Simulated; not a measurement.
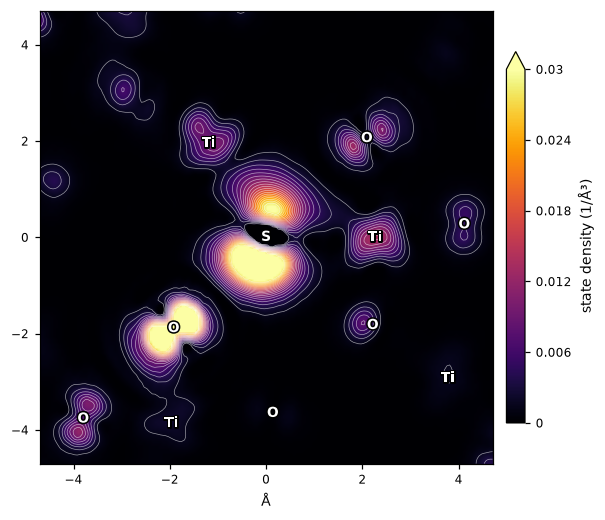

The picture shows: S on an oxygen site in TiO2 (48-site supercell, relaxed). Density of the Kohn–Sham states between −1.04 and −0.86 eV from the Fermi level (set midway between the highest filled and lowest empty level), scaled to one electron: a map on a plane through the defect site (centre) and two of its neighbours; periodic copies of the defect may show near the edges.

Host space group Pbcn; k mesh 2×2×2, Gaussian smearing of 0.05 eV; spin-polarised. The S atom has relaxed 0.5 Å away from where it was put; distances are from its end position. Periodic copies of the defect are only 8.7 Å apart, so its states may overlap. The defect started at one place with small seeded moments; other sites and spin states weren't tried.

All numbers below come from DFT PBE, scalar-relativistic, plane waves, PAW.

Core electrons are frozen (PAW), so the fields are smoothed inside the atomic spheres.

> Describe this state.

The summed density of these states is localised: about 75 % of it stands above the even share that like atoms far from the site hold, and about 45 % lies on the four atoms within 2.4 Å of the site, out of 48. The largest shares are on the S atom at the site (45 %) and one O atom 2.7 Å from the site (15 %).
- Shares are sums over atomic cells sized by the Bader volumes.
- Projected on a minimal set of atomic orbitals, a measure other than the cells, its character is S 3p (45 %), O 2p (40 %) and Ti 3d (15 %).
- The window holds 2 spin-orbitals, filled.
- The perfect supercell's gap on this k mesh is 2.5 eV (semilocal functionals narrow gaps, and a coarse mesh can miss the band edges).

Timing: 4 timed runs behind this (inputs of 48 atoms) took 11 s to 5.8 min of wall time each, on 4 threads of AMD EPYC 7R43 (Zen 3). Launch command: `dft run input.yaml --threads 4 --pin off --max-ram 10240MiB --backend cpu --events-out ev --progress --plain --runs-dir out`. The hosts were shared with other jobs. The program was a development build.
